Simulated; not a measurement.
# NbB2: single-point calculation

- system: NbB2 (P6/mmm, 3 atoms in the cell)
- method: DFT, PBEsol, all-electron LAPW, spin-orbit coupling

The structure derives from an entry of the Crystallography Open Database.

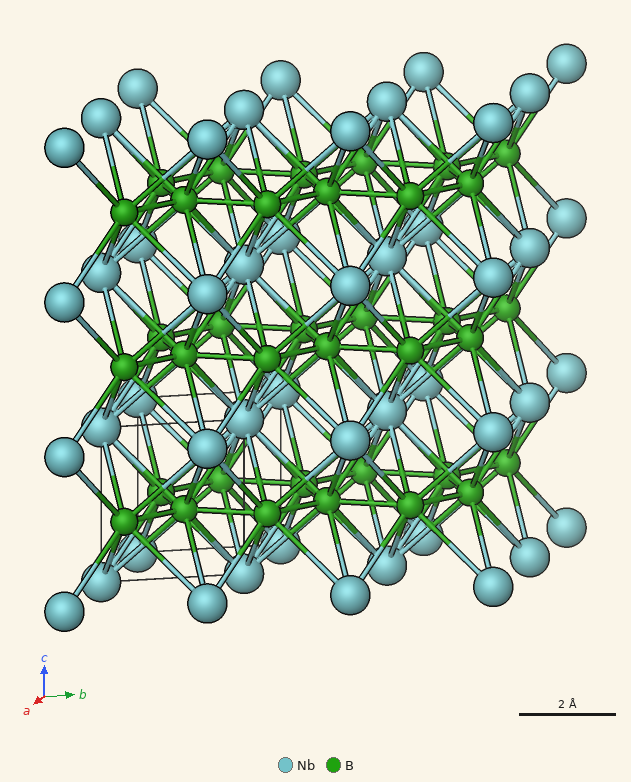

The structure as given in the input (ball-and-stick view of the cell of the calculation, repeated 2 × 3 × 3, seen slightly off an axis). An atom can appear more than once, as a periodic image.

Results in brief

- outcome: converged
- space group (tolerance 0.01 Å): P6/mmm (191)
- electrons in bands (core shells apart): 41
- free energy: −105250.7872 eV
- Fermi energy: 20.281 eV
- net moment of the cell: 0.00 μB
- integrated absolute moment: 0.00 μB
- pressure: −0.11 GPa
- largest force (length of the vector): under 0.001 eV/Å
- hardware: 2 threads of Intel Xeon (Granite Rapids), 32 GiB of memory available, shared host
- wall time: 67 s (CPU time 2.2 min)
- peak memory: 0.73 GiB

Settings chosen away from the usual ones: scf.occupations.width = null, scf.occupations.method = "tetrahedron". The program warns: forces and stress from tetrahedron occupations may miss the slope of the energy.

Input
```yaml
crystal:
  lattice:
    - [3.09434972726, 0.0, 0.0]
    - [-1.54717486363, 2.67978547201, 0.0]
    - [0.0, 0.0, 3.29265704454]
  atoms:
    - { symbol: Nb, position: [0.0, 0.0, 0.0] }
    - { symbol: B, position: [0.333333333333, 0.666666666667, 0.5] }
    - { symbol: B, position: [0.666666666667, 0.333333333333, 0.5] }
kpoints:
  mp_grid: { grid: [12, 12, 10] }
scf:
  occupations: { method: tetrahedron }
hamiltonian:
  xc: pbesol
  pseudopotentials: { kind: all_electron, lapw: { basis_error: 0.001 } }
magnetization:
  noncollinear: true
  spin_orbit: true
output:
  forces: true
  stress: true
  eigenvalues: true
  eigenstates:
    nscf_kmesh: { grid: [14, 14, 10] }
    de_dk: true
    e_range: [-14, 14]
checkpoint:
  write: ck
  write_wavefunctions: false
```

Command:
```bash
dft run input.yaml --threads 2 --pin off --max-ram 6144MiB --backend cpu --events-out ev --progress --plain --runs-dir out
```

What the program printed
```
Warning: output.forces, output.stress, relax.cell or npt_langevin: where a Kohn–Sham band that disperses or a degenerate level is filled in part under the method tetrahedron, the forces or the stress that this run publishes need not agree with its energy (scf.occupations.method in the input reference, under Limitations); prefer a smearing scheme for the forces or the stress
LAPW: plane waves up to 8.928 Å⁻¹, error target 1.0e-3 eV per atom; Dirac's equation on spinors; B in spheres of 0.893 Å, 5 of its electrons in bands; Nb in spheres of 1.231 Å, 31 of its electrons in bands (how accurate: hamiltonian.pseudopotentials.lapw.basis_error, Limitations)
Engine: dft, x86_64-unknown-linux-gnu
Pseudopotentials: kind: all_electron
Pseudopotential: Nb, LAPW, valence charge 31, lapw/all_electron/dirac/gaussian/Nb, Dirac's equation, gaussian nucleus
Pseudopotential: B, LAPW, valence charge 5, lapw/all_electron/dirac/gaussian/B, Dirac's equation, gaussian nucleus
Functional definition: PBEsol
  exchange = pbesol_x
  correlation = pbesol_c
davidson cushion auto → on  (no smearing: the cushion is to keep the highest requested band from converging to the state above it; pin scf.eigensolver.cushion to override)
non-collinear run that drives no moment, with spin-orbit: no starting moment large enough to seed its density (crystal.atoms[].spin), no starting occupations that ask for one, no magnetisation constraint and no magnetic field, so the semilocal B_xc is pinned to zero
Crystal: 3 atoms, lattice volume = 27.303 Å³
Basis set: ecut = 303.68037937117947 eV, 327 PW (Γ), exchange–correlation at level 2
Bands: 50, of which v1, the nominal top of the filled ones, is band 41 counted from 1 (40 counted from 0)
Symmetry: 24 space group operations + 24 with time reversal
Magnetic group: BNS 191.234 (UNI 1464), of the structure as read, at distance tolerance 3.0e-5 Å
k-points: 114 of 1440
Non-local potential: Nb, projectors of the file, none
Non-local potential: B, projectors of the file, none
Initial density: superposition of atomic densities (chi_scale 0.1, normalization cell, long waves kept (reshape's long-wave potential 0.00 eV rms))
Initial wavefunctions: plane waves of lowest kinetic energy (no species holds an atomic orbital)
Functional: x = pbesol(κ = 0.804, μ = 0.12345679012345678), c = pbesol(β = 0.046)
iter 1 solved again at ethr=2.19e-2 eV; its pass at ethr=1.00e-1 eV (dr2=9.00e0 eV) is discarded
SCF iter   1: F=—  HF=-105254.034785 eV  |F-HF|=—  |Δ(HF+E_count)|=         —  Δρ=1.33e-1  dr2=9.00e0  dr2_m=0.00e0 (ungated)  ethr=2.19e-2  |M|=0.00e0 ∫|m|=0.00e0 μB  β_m=0.30  ⟨swp⟩=2.0  Hψ=37700  notcnv=0
preconditioner: auto → none  [metal: no gap  n_scr=8 (ndim 8)  ℏωp=23.6 eV  f_vac=0.000  sad-step TF]
SCF iter   2: F=—  HF=-105251.853247 eV  |F-HF|=—  |Δ(HF+E_count)|=    2.18e0  Δρ=8.27e-2  dr2=3.54e0  dr2_m=0.00e0 (ungated)  ethr=2.19e-2  |M|=0.00e0 ∫|m|=0.00e0 μB  β_m=0.44  ⟨swp⟩=2.0  Hψ=14608  notcnv=0
iter 3 solved again at ethr=5.94e-5 eV; its pass at ethr=8.63e-3 eV (dr2=2.44e-2 eV) is discarded
SCF iter   3: F=—  HF=-105250.820649 eV  |F-HF|=—  |Δ(HF+E_count)|=    1.03e0  Δρ=1.11e-2  dr2=2.46e-2  dr2_m=0.00e0 (ungated)  ethr=5.94e-5  |M|=0.00e0 ∫|m|=0.00e0 μB  β_m=0.53  ⟨swp⟩=2.7  Hψ=29998  notcnv=0
SCF iter   4: F=—  HF=-105250.789661 eV  |F-HF|=—  |Δ(HF+E_count)|=         —  Δρ=5.69e-3  dr2=1.04e-2  dr2_m=0.00e0 (ungated)  ethr=5.94e-5  |M|=0.00e0 ∫|m|=0.00e0 μB  β_m=0.58  ⟨swp⟩=3.0  Hψ=18990  notcnv=0
the basis was enlarged: its passes take 339.8 KiB over the memory plan, 2 of 2 planned eigensolver slots
SCF iter   5: F=—  HF=-105250.787311 eV  |F-HF|=—  |Δ(HF+E_count)|=   2.35e-3  Δρ=1.31e-3  dr2=2.82e-4  dr2_m=0.00e0 (ungated)  ethr=2.53e-5  |M|=0.00e0 ∫|m|=0.00e0 μB  β_m=0.68  ⟨swp⟩=2.0  Hψ=17100  notcnv=0
SCF iter   6: F=—  HF=-105250.787298 eV  |F-HF|=—  |Δ(HF+E_count)|=   1.36e-5  Δρ=3.40e-4  dr2=4.27e-5  dr2_m=0.00e0 (ungated)  ethr=6.87e-7  |M|=0.00e0 ∫|m|=0.00e0 μB  β_m=0.68  ⟨swp⟩=2.0  Hψ=17102  notcnv=0
SCF iter   7: F=—  HF=-105250.787235 eV  |F-HF|=—  |Δ(HF+E_count)|=   6.24e-5  Δρ=1.44e-5  dr2=2.19e-8  dr2_m=0.00e0 (ungated)  ethr=1.04e-7  |M|=0.00e0 ∫|m|=0.00e0 μB  β_m=0.70  ⟨swp⟩=2.8  Hψ=17464  notcnv=0
SCF iter   8: F=—  HF=-105250.787235 eV  |F-HF|=—  |Δ(HF+E_count)|=   1.11e-7  Δρ=2.54e-6  dr2=1.64e-9  dr2_m=0.00e0 (ungated)  ethr=5.35e-11  |M|=0.00e0 ∫|m|=0.00e0 μB  β_m=0.80  ⟨swp⟩=3.5  Hψ=19412  notcnv=0
SCF iter   9: F=—  HF=-105250.787236 eV  |F-HF|=—  |Δ(HF+E_count)|=   2.26e-7  Δρ=2.27e-7  dr2=1.41e-11  dr2_m=0.00e0 (ungated)  ethr=1.38e-11 (applied; sched 3.99e-12)  |M|=0.00e0 ∫|m|=0.00e0 μB  β_m=0.79  ⟨swp⟩=2.0  Hψ=17100  notcnv=0
SCF iter  10: F=-105250.787236 eV  HF=-105250.787236 eV  |F-HF|=4.37e-11  |Δ(HF+E_count)|=   3.36e-8  Δρ=8.02e-8  dr2=2.77e-12  dr2_m=0.00e0 (ungated)  ethr=1.38e-11 (applied; sched 1.00e-12)  |M|=0.00e0 ∫|m|=0.00e0 μB  ⟨swp⟩=2.0  Hψ=17100  notcnv=0
SCF 1 converged in 10 iterations: F = -105250.787236 eV  dr2 = 2.77e-12
```

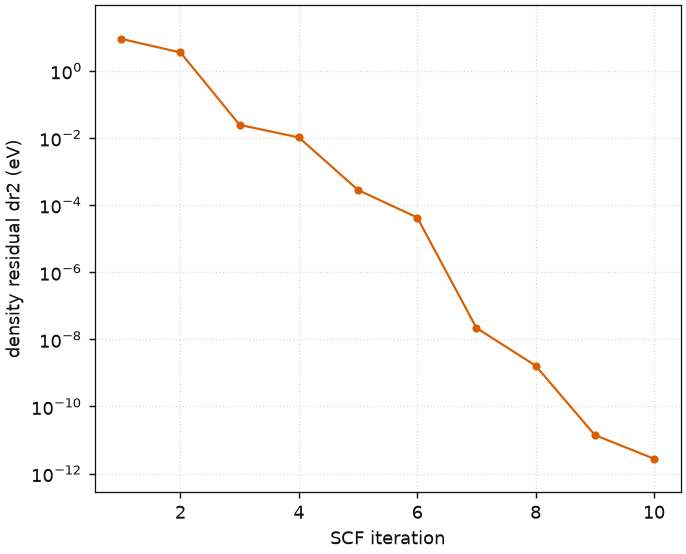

Convergence of the self-consistent field: density residual dr2 against the SCF iteration. The residual falls at every step.

```
NSCF: frozen V_eff on 144 k-points
SCF converged after 10 iterations
Stability not checked: this state was not tested for a lower state beside it, because cold or Methfessel-Paxton smearing, or corrected tetrahedra, fill the levels in a way that the test cannot read (fill_not_monotonic; see scf.lower_state_search)
Magnetization: |M| = 0.0000 μB,  M = (+0.0000, +0.0000, +0.0000) μB
Absolute magnetization: 0.0000 μB (∫|m|)
  site 0: m = (+0.0000, +0.0000, +0.0000) μB, |m| = 0.0000 μB  (R = 1.23 Å)
  site 1: m = (+0.0000, +0.0000, +0.0000) μB, |m| = 0.0000 μB  (R = 0.89 Å)
  site 2: m = (+0.0000, +0.0000, +0.0000) μB, |m| = 0.0000 μB  (R = 0.89 Å)
Free energy (F): -105250.787236 eV
Harris-Foulkes:  -105250.787236 eV  (|F-HF|=4.37e-11)
Internal energy: -105250.787236 eV  (E = F + TS)
E sigma→0 (E₀):  -105250.787236 eV
Fermi energy:    20.281397 eV
--- Per-component energies (eV) ---
  E_band       = -5099.522602
  E_kinetic    = 108882.237983
  E_xc         = -3401.342477
  E_electrostatic = -210731.682741  (all electrons and nuclei)
  E_smearing   = -0.000000  (= −TS)
  E_closure    = 0.000000  (closes the sum)
  E_atoms      = -105223.319672  (free atoms, spherical and without spin; not in F)
  Σ components = -105250.787236   (vs F -105250.787236, Δ=0.00e0)
  Basis errors (estimates in eV, not in F): energy 4.1e-4 per atom: plane waves 3.7e-4 (2.0e-4 summed), levels above the bands 0.0e0, relativity 2.0e-8, radial functions 3.6e-5, core shells 2.4e-11; eigenvalues (radial functions only) 3.5e-6; not estimated: angular momenta, meshes, grids; target (lapw.basis_error) 1.0e-3; muffin-tin radii B 0.893 Å, Nb 1.231 Å
--- Forces (eV/Å), atoms counted from 1 ---
  atom   1  Nb     0.00000000     0.00000000     0.00000000
  atom   2  B     -0.00000000    -0.00000000     0.00000000
  atom   3  B      0.00000000     0.00000000     0.00000000
  max |Σ_I F_I| component: 9.25e-18 eV/Å
--- Stress (GPa, compression-positive) ---
        0.410560       0.000000       0.000000
        0.000000       0.410560       0.000000
        0.000000       0.000000      -1.156317
  P = ⅓ Tr σ = -0.1117 GPa (-1.117 kbar)
--- Band table (eV; the first three rows and the last of 114) ---
  k-point 0: bands = ["-415.1010", "-415.1010", "-333.8894", "-333.8894", "-318.3908", "-318.3908", "-318.3768", "-318.3768", "-174.8631", "-174.8631", "-174.8489", "-174.8489", "-171.9768", "-171.9768", "-171.9695", "-171.9695", "-171.9581", "-171.9581", "-152.8202", "-152.8202", "-152.8068", "-152.8068", "-35.3677", "-35.3677", "-12.7727", "-12.7727", "-10.7610", "-10.7610", "-10.4649", "-10.4649", "5.8822", "5.8822", "15.8029", "15.8029", "15.8477", "15.8477", "15.8736", "15.8736", "17.1087", "17.1087", "21.4688", "21.4688", "21.5533", "21.5533", "23.4008", "23.4008", "23.5073", "23.5073", "24.4407", "24.4407"]
  k-point 1: bands = ["-415.1010", "-415.1010", "-333.8894", "-333.8894", "-318.3908", "-318.3908", "-318.3768", "-318.3768", "-174.8631", "-174.8631", "-174.8489", "-174.8489", "-171.9768", "-171.9768", "-171.9695", "-171.9695", "-171.9581", "-171.9581", "-152.8202", "-152.8202", "-152.8068", "-152.8068", "-35.3653", "-35.3653", "-12.7861", "-12.7861", "-10.7839", "-10.7839", "-10.4616", "-10.4616", "6.0482", "6.0482", "15.2562", "15.2562", "15.9171", "15.9171", "15.9619", "15.9619", "17.6504", "17.6504", "20.8545", "20.8545", "20.9309", "20.9309", "23.0392", "23.0392", "23.1423", "23.1423", "24.5508", "24.5508"]
  k-point 2: bands = ["-415.1010", "-415.1010", "-333.8894", "-333.8894", "-318.3908", "-318.3908", "-318.3768", "-318.3768", "-174.8631", "-174.8631", "-174.8489", "-174.8489", "-171.9768", "-171.9768", "-171.9695", "-171.9695", "-171.9581", "-171.9581", "-152.8202", "-152.8202", "-152.8068", "-152.8068", "-35.3590", "-35.3590", "-12.8224", "-12.8224", "-10.8411", "-10.8411", "-10.4528", "-10.4528", "6.5169", "6.5169", "14.1781", "14.1781", "16.2573", "16.2573", "16.3018", "16.3018", "18.5710", "18.5710", "19.8663", "19.8663", "19.9292", "19.9292", "22.1252", "22.1252", "22.2197", "22.2197", "24.5203", "24.5203"]
  k-point 113: bands = ["-415.1010", "-415.1010", "-333.8894", "-333.8894", "-318.3908", "-318.3908", "-318.3768", "-318.3768", "-174.8631", "-174.8631", "-174.8489", "-174.8489", "-171.9768", "-171.9768", "-171.9695", "-171.9695", "-171.9581", "-171.9581", "-152.8135", "-152.8135", "-152.8135", "-152.8135", "-35.2391", "-35.2391", "-13.0882", "-13.0882", "-11.0834", "-11.0834", "-10.9803", "-10.9803", "9.9918", "9.9918", "10.0000", "10.0000", "14.0294", "14.0294", "15.8174", "15.8174", "15.9154", "15.9154", "22.5221", "22.5221", "24.9268", "24.9268", "24.9884", "24.9884", "25.3599", "25.3599", "25.4327", "25.4327"]
--- Fermi surface from the table of eigenstates, both spin states counted (twice the sheets' area in a run without spin) ---
  How far the three rows differ hints at the mesh's error and does not bound it.
  reading                E - E_F (eV)   area (Å⁻²)  resistivity times mean free path along x, y, z (Ω·m²), under one mean free path over the surface
  by tetrahedra               -0.0021       48.997  6.3777e-16  6.3777e-16  5.9803e-16
  by the states' slopes       -0.0384       43.869  7.5457e-16  7.5457e-16  6.0446e-16
  on every second point       -0.0184       42.141  7.5969e-16  7.5969e-16  6.6549e-16
```
